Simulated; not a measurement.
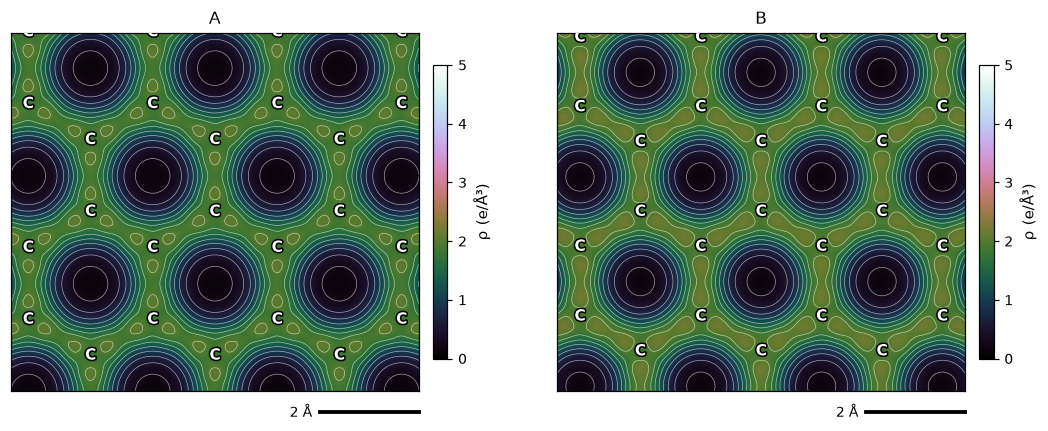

C. The valence electron density of two cells that differ in size and shape, on the (110) plane of each (indices in the axes of the calculation cell), at one length scale and on one colour scale: A has 9.1 Å³ an atom and B 8.4.

Space group Fmmm.

Theory: DFT LDA, scalar-relativistic, plane waves, PAW.

Core electrons are frozen (PAW), and the valence fields are smoothed inside the atomic spheres.

Question: What changes from the larger cell to the smaller?

Answer: From the larger cell to the smaller, the shortest C–C contact goes from 1.45 to 1.41 Å, and the density at its midpoint from 1.9 to 2.1 e/Å³; the pressure goes from −23 to 0.3 GPa.

Timing: of two timed runs behind this (LDA single point; inputs of 2 atoms), the shorter needed 5.2 s of wall time and the longer 6.3 s, on 2 threads of Intel Xeon at 2.7 GHz. The hosts were shared with other jobs. The program was a development build.
